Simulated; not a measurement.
## Geometry relaxation of NaAl8Ga8P16 (part 1 of 3)

The run: geometry relaxation of NaAl8Ga8P16 (defect cell, 33 atoms in the cell). Method and program: DFT PBE, scalar-relativistic, plane waves, PAW, spin-polarised.

The structure derives from a Materials Project entry. It belongs to a series of runs on one base structure; here: Na interstitial, charge +0, atoms relaxed at the host's cell.

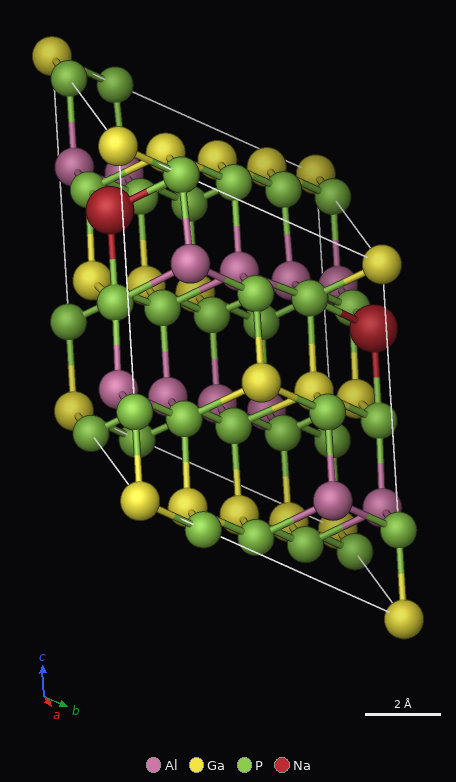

The structure as given in the input (ball-and-stick view of the cell of the calculation, seen slightly off an axis). An atom can appear more than once, as a periodic image.

Key numbers

- outcome: converged
- electrons treated: 217
- free energy: −48156.3147 eV
- Fermi energy: 7.690 eV
- gap on the k-point mesh: none (metallic)
- net moment of the cell: 0.50 μB
- integrated absolute moment: 0.52 μB
- final volume: 668.14 Å³
- largest force (length of the vector) at the end: 0.001 eV/Å
- hardware: 4 threads of Intel Xeon (Granite Rapids), 32 GiB of memory available, shared host
- wall time: 2.1 min (CPU time 7.9 min)
- peak memory: 2.3 GiB

Input file
```yaml
crystal:
  lattice:
    - [0.0, -7.7921502988, 5.5019999418]
    - [0.0, 7.7921502988, 5.5019999418]
    - [-7.7921502988, 0.0, -5.5019999418]
  atoms:
    - { symbol: Al, position: [0.5, 0.25, 0.25] }
    - { symbol: Al, position: [0.25, 0.5, 0.25] }
    - { symbol: Al, position: [0.75, 0.0, 0.25] }
    - { symbol: Al, position: [0.0, 0.75, 0.25] }
    - { symbol: Al, position: [0.75, 0.5, 0.75] }
    - { symbol: Al, position: [1.0087101264, 0.2497814134, 0.7535684271], spin: 0.091 }
    - { symbol: Al, position: [0.5049409971, 0.7576485928, 0.7474135115], spin: 0.091 }
    - { symbol: Al, position: [0.25, 0.0, 0.75] }
    - { symbol: Ga, position: [0.490203606, -0.0135985047, 0.4868956858], spin: 0.091 }
    - { symbol: Ga, position: [0.25, 0.25, 0.5] }
    - { symbol: Ga, position: [0.7499393146, 0.7625042004, 0.4998998867], spin: 0.091 }
    - { symbol: Ga, position: [0.0, 0.5, 0.5] }
    - { symbol: Ga, position: [0.7492493979, 0.2418165292, 0.9979391446], spin: 0.091 }
    - { symbol: Ga, position: [0.999370019, 0.9987394522, 0.9987071166], spin: 0.091 }
    - { symbol: Ga, position: [0.5, 0.5, 1.0] }
    - { symbol: Ga, position: [0.25, 0.75, 1.0] }
    - { symbol: P, position: [0.2505782759, 0.0005782759, 0.0] }
    - { symbol: P, position: [-0.0164124808, 0.2418010245, -0.0053425279], spin: 0.091 }
    - { symbol: P, position: [0.5005782759, 0.7505782759, 0.0] }
    - { symbol: P, position: [0.7505782759, 0.5005782759, 0.0] }
    - { symbol: P, position: [0.5005782759, 0.2505782759, 0.5] }
    - { symbol: P, position: [0.7454884055, 0.0095972334, 0.4974290816], spin: 0.091 }
    - { symbol: P, position: [0.2505782759, 0.5005782759, 0.5] }
    - { symbol: P, position: [0.0005782759, 0.7505782759, 0.5] }
    - { symbol: P, position: [0.7494217241, 0.2494217241, 0.25] }
    - { symbol: P, position: [0.4994217241, 0.4994217241, 0.25] }
    - { symbol: P, position: [0.9994217241, 0.9994217241, 0.25] }
    - { symbol: P, position: [0.2494217241, 0.7494217241, 0.25] }
    - { symbol: P, position: [0.9994217241, 0.4994217241, 0.75] }
    - { symbol: P, position: [0.2494217241, 0.2494217241, 0.75] }
    - { symbol: P, position: [0.7635545423, 0.7648742541, 0.7659025318], spin: 0.091 }
    - { symbol: P, position: [0.4847041059, 0.9936323474, 0.7433543286], spin: 0.091 }
    - { symbol: Na, position: [0.7630304751, 0.0071738131, 0.7608233045], spin: 0.091 }
  host:
    lattice:
      - [3.8960751494, 0.0, 0.0]
      - [0.0, 3.8960751494, 0.0]
      - [0.0, 0.0, 5.5019999418]
    atoms:
      - { symbol: Al, position: [0.5, 0.5, 0.5] }
      - { symbol: Ga, position: [0.0, 0.0, 0.0] }
      - { symbol: P, position: [0.0, 0.5, 0.2511565517] }
      - { symbol: P, position: [0.5, 0.0, 0.7488434483] }
basis:
  ecutwfc: 420
  xc_grid: 2
kpoints:
  mp_grid: { grid: [2, 2, 2], shift: [0.5, 0.5, 0.5] }
hamiltonian:
  xc: pbe
scf:
  occupations: { method: gaussian, width: 0.01 }
output:
  forces: true
  stress: false
  eigenvalues: true
  populations: true
  charged_corrections:
    defect_position: [0.75, 0.0, 0.75]
    epsilon: [[11.5754, 0.0, 0.0], [0.0, 11.5754, 0.0], [0.0, 0.0, 11.6347]]
  write_density: true
  write_potential: true
  elf: true
  volumetric_format: npy
magnetization:
  spin_polarized: true
relax:
  adjacent_minimum: "off"
  f_tol: 0.025
  max_steps: 45
```

Launch command:
```bash
dft run input.yaml --threads 4 --pin off --max-ram 10240MiB --backend cpu --events-out ev --progress --plain --runs-dir out
```

The program's output
```
Engine: dft, x86_64-unknown-linux-gnu
Pseudopotentials: kind: paw
Pseudopotential: Al, paw, valence charge 3, recommended cutoff 420 eV (normal), Al.paw
Pseudopotential: Ga, paw, valence charge 13, recommended cutoff 420 eV (normal), Ga.paw
Pseudopotential: P, paw, valence charge 5, recommended cutoff 420 eV (normal), P.paw
Pseudopotential: Na, paw, valence charge 9, recommended cutoff 420 eV (normal), Na.paw
Functional definition: PBE
  parameter kappa = 0.804
  parameter beta = 0.06672455060314922
  exchange = pbe_x(kappa = kappa, mu = beta*pi^2/3)
  correlation = pbe_c(beta = beta)
Crystal: 33 atoms, lattice volume = 668.137 Å³
Basis set: ecut = 420 eV, 13067 PW (Γ), exchange–correlation on 128×128×128 points (8 copies of the dense FFT grid, shifted against one another)
Bands: 143, of which v1, the nominal top of the filled ones, is band 109 counted from 1 (108 counted from 0)
Symmetry: 1 space group operations
Space group: P1 (ITA 1), of the structure as read, at distance tolerance 8.7e-5 Å
Magnetic group: BNS 1.1 (UNI 1), of the structure as read, at distance tolerance 8.7e-5 Å
k-points: 4 of 8 (time reversal used)
Non-local potential: Al, projectors of the file, l = 0: 2, l = 1: 2, l = 2: 1
Non-local potential: Ga, projectors of the file, l = 0: 2, l = 1: 2, l = 2: 3, l = 3: 1
Non-local potential: P, projectors of the file, l = 0: 2, l = 1: 2, l = 2: 2
Non-local potential: Na, projectors of the file, l = 0: 3, l = 1: 2, l = 2: 1
PAW form: soft (Blöchl's): semilocal exchange-correlation on the pseudo side does not see the compensation charge
PAW one-centre angular grid: Al, 110 points (default); XC on 64 Gauss nodes
PAW one-centre angular grid: Ga, 590 points (default); XC on 64 Gauss nodes
PAW one-centre angular grid: P, 110 points (default); XC on 64 Gauss nodes
PAW one-centre angular grid: Na, 110 points (default); XC on 64 Gauss nodes
Initial density: superposition of atomic densities (chi_scale 0.1, normalization cell, long waves kept (reshape's long-wave potential 0.10 eV rms))
Starting moments: Σ|m| = 1.001 μB on 11 of 33 sites
Initial wavefunctions: pseudopotential atomic-orbital guess
Functional: x = pbe(κ = 0.804, μ = 0.2195149727645171), c = pbe(β = 0.06672455060314922)
SCF iter   1: F=—  HF=-48161.116496 eV  |F-HF|=—  |Δ(HF+E_count)|=         —  Δρ=2.43e-2 (↑2.34e-2 ↓2.43e-2)  dr2=2.34e1  dr2_m=8.56e-2  M=0.462 μB ∫|m|=0.470 μB  β_m=0.30  ethr=3.10e-3  ⟨swp⟩=8.4  Hψ=5682  notcnv=0  defer=55
preconditioner: auto → Resta (q_TF=auto, 2.262 Å⁻¹)  ε∞=4.1  [insulator: Δε(μ)=0.020 eV  Ē_g=11.756 eV  σ=0.010 eV  W_gap=0.84  n_scr=134 (ndim 8)  ℏωp=20.8 eV  f_vac=0.000  D(μ)=13.76/eV (n_scr^D=78)  ε∞_Penn≈4.1]
spin=Collinear: Resta preconditioning applied to the charge; magnetization (m = ρ↑ − ρ↓) channel mixes plain (no charge-response kernel on spin).
SCF iter   2: F=—  HF=-48157.175510 eV  |F-HF|=—  |Δ(HF+E_count)|=    3.94e0  Δρ=1.72e-2 (↑1.63e-2 ↓1.72e-2)  dr2=1.00e1  dr2_m=4.28e-2  M=0.483 μB ∫|m|=0.490 μB  β_m=0.30  ethr=3.10e-3  ⟨swp⟩=4.0  Hψ=2266  notcnv=0  defer=222
SCF iter   3: F=—  HF=-48154.791628 eV  |F-HF|=—  |Δ(HF+E_count)|=    2.38e0  Δρ=5.82e-3 (↑5.35e-3 ↓5.82e-3)  dr2=6.77e-1  dr2_m=2.16e-2  M=0.498 μB ∫|m|=0.503 μB  β_m=0.30  ethr=3.10e-3  ⟨swp⟩=4.2  Hψ=1919  notcnv=0  defer=222
SCF iter   4: F=—  HF=-48154.739590 eV  |F-HF|=—  |Δ(HF+E_count)|=   5.20e-2  Δρ=2.39e-3 (↑2.39e-3 ↓2.11e-3)  dr2=8.76e-2  dr2_m=1.09e-2  M=0.500 μB ∫|m|=0.505 μB  β_m=0.30  ethr=3.12e-4  ⟨swp⟩=2.2  Hψ=2210  notcnv=0  defer=224
SCF iter   5: F=—  HF=-48154.746345 eV  |F-HF|=—  |Δ(HF+E_count)|=   6.75e-3  Δρ=1.20e-3 (↑1.20e-3 ↓1.17e-3)  dr2=1.45e-2  dr2_m=5.50e-3  M=0.500 μB ∫|m|=0.507 μB  β_m=0.30  ethr=4.04e-5  ⟨swp⟩=3.6  Hψ=1859  notcnv=0  defer=224
SCF iter   6: F=—  HF=-48154.752193 eV  |F-HF|=—  |Δ(HF+E_count)|=   5.85e-3  Δρ=8.84e-4 (↑7.37e-4 ↓8.84e-4)  dr2=5.51e-3  dr2_m=2.79e-3  M=0.500 μB ∫|m|=0.508 μB  β_m=0.30  ethr=6.69e-6  ⟨swp⟩=2.4  Hψ=1811  notcnv=0  defer=224
SCF iter   7: F=—  HF=-48154.757217 eV  |F-HF|=—  |Δ(HF+E_count)|=   5.02e-3  Δρ=5.17e-4 (↑5.17e-4 ↓5.03e-4)  dr2=9.08e-4  dr2_m=1.42e-3  M=0.500 μB ∫|m|=0.510 μB  β_m=0.30  ethr=2.54e-6  ⟨swp⟩=2.1  Hψ=1833  notcnv=0  defer=224
Mixer restart at iter 7: flushing history
spin-set hold released at iteration 7 (site moments contracting): the magnetisation degrees of freedom join the quasi-Newton model from the next iteration; the mixer history was flushed
SCF iter   8: F=—  HF=-48154.757636 eV  |F-HF|=—  |Δ(HF+E_count)|=   4.19e-4  Δρ=3.72e-4 (↑3.72e-4 ↓3.59e-4)  dr2=4.80e-4  dr2_m=7.23e-4  M=0.500 μB ∫|m|=0.511 μB  β_m=0.65  ethr=4.18e-7  ⟨swp⟩=2.1  Hψ=1171  notcnv=0  defer=224
SCF iter   9: F=—  HF=-48154.758424 eV  |F-HF|=—  |Δ(HF+E_count)|=   7.88e-4  Δρ=3.61e-5 (↑3.61e-5 ↓3.40e-5)  dr2=2.74e-5  dr2_m=1.50e-6  M=0.500 μB ∫|m|=0.516 μB  β_m=0.78  ethr=2.21e-7  ⟨swp⟩=2.6  Hψ=1875  notcnv=0  defer=224
SCF iter  10: F=—  HF=-48154.758469 eV  |F-HF|=—  |Δ(HF+E_count)|=   4.50e-5  Δρ=1.52e-5 (↑1.52e-5 ↓1.35e-5)  dr2=6.29e-6  dr2_m=1.68e-7  M=0.500 μB ∫|m|=0.517 μB  β_m=0.76  ethr=7.20e-9  ⟨swp⟩=22.8  Hψ=13116  notcnv=0
SCF iter  11: F=-48154.758474 eV  HF=-48154.758474 eV  |F-HF|=4.95e-8  |Δ(HF+E_count)|=   4.68e-6  Δρ=6.46e-6 (↑5.54e-6 ↓6.46e-6)  dr2=1.01e-6  dr2_m=2.91e-8  M=0.500 μB ∫|m|=0.518 μB  ethr=2.90e-9  ⟨swp⟩=11.4  Hψ=9714  notcnv=0
SCF 1 converged in 11 iterations: F = -48154.758474 eV  dr2 = 1.01e-6
  greatest PAW one-centre occupation: 1.000 electrons in one spin orbital (limit 2), on the Na atom at site 32 (counted from 0), in its partial waves of l = 1
relax step   1: F+E_penalty+E_count = -48154.75847362 eV  Δ(F+E_penalty+E_count) = +0.000e0 eV  max|allowed force component| = 3.233e0 eV/Å  Δτ_max = 0.0000 Å  (11 SCF iters, dr2 threshold 1.56e-5 eV, accepted)
Initial density: handed on by an earlier stage of this run
Starting moments: Σ|m| = 1.001 μB on 11 of 33 sites; this step starts from the density that it was given
Initial wavefunctions: those handed on with the density
iter 1 solved again at ethr=9.82e-5 eV; its pass at ethr=3.10e-3 eV (dr2=2.13e-1 eV) is discarded
SCF iter   1: F=—  HF=-48156.091416 eV  |F-HF|=—  |Δ(HF+E_count)|=         —  Δρ=3.40e-3 (↑2.50e-3 ↓3.40e-3)  dr2=2.11e-1  dr2_m=5.23e-3  M=0.500 μB ∫|m|=0.522 μB  β_m=0.30  ethr=9.82e-5  ⟨swp⟩=2.0  Hψ=4433  notcnv=0  defer=226
preconditioner: auto → Resta (q_TF=auto, 2.262 Å⁻¹)  ε∞=3.9  [insulator: Δε(μ)=0.014 eV  Ē_g=12.225 eV  σ=0.010 eV  W_gap=0.66  n_scr=134 (ndim 8)  ℏωp=20.8 eV  f_vac=0.000  D(μ)=23.05/eV (n_scr^D=176)  ε∞_Penn≈3.9]
spin=Collinear: Resta preconditioning applied to the charge; magnetization (m = ρ↑ − ρ↓) channel mixes plain (no charge-response kernel on spin).
SCF iter   2: F=—  HF=-48156.068878 eV  |F-HF|=—  |Δ(HF+E_count)|=   2.25e-2  Δρ=2.40e-3 (↑1.78e-3 ↓2.40e-3)  dr2=9.56e-2  dr2_m=2.61e-3  M=0.500 μB ∫|m|=0.522 μB  β_m=0.62  ethr=9.74e-5  ⟨swp⟩=2.0  Hψ=1024  notcnv=0  defer=226
SCF iter   3: F=—  HF=-48156.056201 eV  |F-HF|=—  |Δ(HF+E_count)|=   1.27e-2  Δρ=3.23e-4 (↑3.04e-4 ↓3.23e-4)  dr2=2.15e-3  dr2_m=1.75e-5  M=0.500 μB ∫|m|=0.523 μB  β_m=0.73  ethr=4.40e-5  ⟨swp⟩=3.0  Hψ=1428  notcnv=0  defer=226
SCF iter   4: F=—  HF=-48156.056530 eV  |F-HF|=—  |Δ(HF+E_count)|=   3.29e-4  Δρ=1.07e-4 (↑1.04e-4 ↓1.07e-4)  dr2=2.53e-4  dr2_m=5.93e-7  M=0.500 μB ∫|m|=0.524 μB  β_m=0.66  ethr=9.89e-7  ⟨swp⟩=2.0  Hψ=2029  notcnv=0  defer=226
SCF iter   5: F=—  HF=-48156.056428 eV  |F-HF|=—  |Δ(HF+E_count)|=   1.02e-4  Δρ=3.86e-5 (↑3.49e-5 ↓3.86e-5)  dr2=3.18e-5  dr2_m=5.04e-7  M=0.500 μB ∫|m|=0.524 μB  β_m=0.66  ethr=1.17e-7  ⟨swp⟩=2.0  Hψ=1754  notcnv=0  defer=226
SCF iter   6: F=-48156.056441 eV  HF=-48156.056437 eV  |F-HF|=4.39e-6  |Δ(HF+E_count)|=   8.48e-6  Δρ=1.42e-5 (↑1.27e-5 ↓1.42e-5)  dr2=4.26e-6  dr2_m=7.53e-8  M=0.500 μB ∫|m|=0.524 μB  ethr=1.46e-8  ⟨swp⟩=21.1  Hψ=11725  notcnv=0
SCF 2 converged in 6 iterations: F = -48156.056441 eV  dr2 = 4.26e-6
[... from here on the iterations of each SCF are left out, up to the last one ...]
relax step   2: F+E_penalty+E_count = -48156.05644100 eV  Δ(F+E_penalty+E_count) = -1.298e0 eV  max|allowed force component| = 1.218e0 eV/Å  Δτ_max = 0.1442 Å  (6 SCF iters, dr2 threshold 1.00e-4 eV, accepted)
preconditioner: auto → Resta (q_TF=auto, 2.262 Å⁻¹)  ε∞=3.9  [insulator: Δε(μ)=0.017 eV  Ē_g=12.218 eV  σ=0.010 eV  W_gap=0.77  n_scr=134 (ndim 8)  ℏωp=20.8 eV  f_vac=0.000  D(μ)=17.82/eV (n_scr^D=134)  ε∞_Penn≈3.9]
spin=Collinear: Resta preconditioning applied to the charge; magnetization (m = ρ↑ − ρ↓) channel mixes plain (no charge-response kernel on spin).
SCF 3 converged in 4 iterations: F = -48156.312925 eV  dr2 = 8.63e-5
  Residual-converged pass: ⟨swp⟩=1.0  Hψ=1176  notcnv=0  max |occ|·‖R‖ = 7.0e-9 eV (tolerance 1.0e-8 eV)  dr2=8.63e-5  dr2_m=1.20e-7  dr2_onsite=8.23e-5  max |Δocc| = 2.1e-10
relax step   3: F+E_penalty+E_count = -48156.31292510 eV  Δ(F+E_penalty+E_count) = -2.565e-1 eV  max|allowed force component| = 4.276e-2 eV/Å  Δτ_max = 0.0915 Å  (4 SCF iters, dr2 threshold 9.28e-5 eV, accepted)
preconditioner: auto → Resta (q_TF=auto, 2.262 Å⁻¹)  ε∞=3.9  [insulator: Δε(μ)=0.018 eV  Ē_g=12.216 eV  σ=0.010 eV  W_gap=0.80  n_scr=134 (ndim 8)  ℏωp=20.8 eV  f_vac=0.000  D(μ)=16.67/eV (n_scr^D=86)  ε∞_Penn≈3.9]
spin=Collinear: Resta preconditioning applied to the charge; magnetization (m = ρ↑ − ρ↓) channel mixes plain (no charge-response kernel on spin).
SCF 4 converged in 5 iterations: F = -48156.313001 eV  dr2 = 1.55e-8
relax step   4: F+E_penalty+E_count = -48156.31300125 eV  Δ(F+E_penalty+E_count) = -7.614e-5 eV  max|allowed force component| = 4.169e-2 eV/Å  Δτ_max = 0.0000 Å  (5 SCF iters, accepted)
preconditioner: auto → Resta (q_TF=auto, 2.262 Å⁻¹)  ε∞=3.9  [insulator: Δε(μ)=0.019 eV  Ē_g=12.217 eV  σ=0.010 eV  W_gap=0.81  n_scr=134 (ndim 8)  ℏωp=20.8 eV  f_vac=0.000  D(μ)=16.26/eV (n_scr^D=86)  ε∞_Penn≈3.9]
spin=Collinear: Resta preconditioning applied to the charge; magnetization (m = ρ↑ − ρ↓) channel mixes plain (no charge-response kernel on spin).
SCF 5 converged in 6 iterations: F = -48156.314347 eV  dr2 = 2.11e-8
relax step   5: F+E_penalty+E_count = -48156.31434667 eV  Δ(F+E_penalty+E_count) = -1.345e-3 eV  max|allowed force component| = 3.301e-2 eV/Å  Δτ_max = 0.0175 Å  (6 SCF iters, accepted)
preconditioner: auto → Resta (q_TF=auto, 2.262 Å⁻¹)  ε∞=3.9  [insulator: Δε(μ)=0.019 eV  Ē_g=12.216 eV  σ=0.010 eV  W_gap=0.81  n_scr=134 (ndim 8)  ℏωp=20.8 eV  f_vac=0.000  D(μ)=16.24/eV (n_scr^D=86)  ε∞_Penn≈3.9]
spin=Collinear: Resta preconditioning applied to the charge; magnetization (m = ρ↑ − ρ↓) channel mixes plain (no charge-response kernel on spin).
SCF 6 converged in 4 iterations: F = -48156.314652 eV  dr2 = 6.79e-8
relax step   6: F+E_penalty+E_count = -48156.31465165 eV  Δ(F+E_penalty+E_count) = -3.050e-4 eV  max|allowed force component| = 8.526e-4 eV/Å  Δτ_max = 0.0038 Å  (4 SCF iters, dr2 threshold 6.83e-7 eV, accepted)
iter 1 solved again at ethr=3.13e-11 eV; its pass at ethr=3.10e-3 eV (dr2=6.79e-8 eV) is discarded
SCF iter   1: F=—  HF=-48156.314652 eV  |F-HF|=—  |Δ(HF+E_count)|=         —  Δρ=1.88e-6 (↑1.77e-6 ↓1.88e-6)  dr2=6.79e-8  dr2_m=4.73e-10  M=0.500 μB ∫|m|=0.526 μB  β_m=0.30  ethr=3.13e-11  ⟨swp⟩=1.0  Hψ=2704  notcnv=0
preconditioner: auto → Resta (q_TF=auto, 2.262 Å⁻¹)  ε∞=3.9  [insulator: Δε(μ)=0.019 eV  Ē_g=12.216 eV  σ=0.010 eV  W_gap=0.81  n_scr=134 (ndim 8)  ℏωp=20.8 eV  f_vac=0.000  D(μ)=16.25/eV (n_scr^D=86)  ε∞_Penn≈3.9]
spin=Collinear: Resta preconditioning applied to the charge; magnetization (m = ρ↑ − ρ↓) channel mixes plain (no charge-response kernel on spin).
iter 2 did not close the SCF: its close was put off for a magnetic moment that had not settled (scf_convergence_deferred on its scf_iter line)
SCF iter   2: F=-48156.314652 eV  HF=-48156.314652 eV  |F-HF|=1.84e-8  |Δ(HF+E_count)|=   2.07e-9  Δρ=1.33e-6 (↑1.25e-6 ↓1.33e-6)  dr2=3.49e-8  dr2_m=2.43e-10  M=0.500 μB ∫|m|=0.526 μB  β_m=0.48  ethr=3.13e-11  ⟨swp⟩=7.8  Hψ=5792  notcnv=0
SCF iter   3: F=-48156.314652 eV  HF=-48156.314652 eV  |F-HF|=5.38e-9  |Δ(HF+E_count)|=   1.72e-8  Δρ=5.91e-7 (↑5.67e-7 ↓5.91e-7)  dr2=8.21e-9  dr2_m=3.13e-11  M=0.500 μB ∫|m|=0.526 μB  ethr=1.61e-11  ⟨swp⟩=6.0  Hψ=5858  notcnv=0
SCF 7 converged in 3 iterations: F = -48156.314652 eV  dr2 = 8.21e-9
relax step   7: F+E_penalty+E_count = -48156.31465168 eV  Δ(F+E_penalty+E_count) = -2.771e-8 eV  max|allowed force component| = 8.500e-4 eV/Å  Δτ_max = 0.0000 Å  (3 SCF iters, accepted)
```

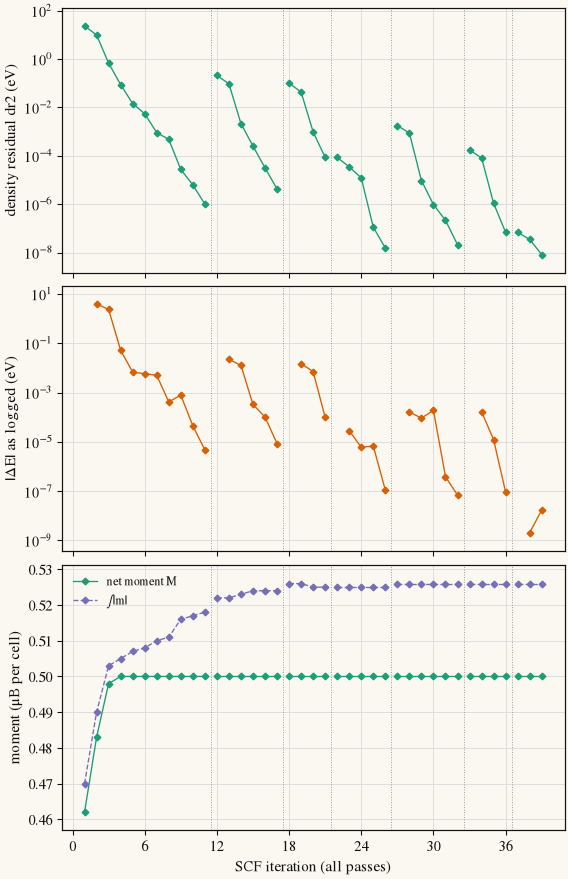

Convergence of the self-consistent field: density residual dr2, size of the energy change and magnetic moment against the SCF iteration. The dotted lines part the SCF passes of the relaxation: geometry steps, rejected trials and re-solves on a re-selected basis. The 7 passes take 3 to 11 iterations each, 39 in all. The net moment stays at 0.5 μB per cell.
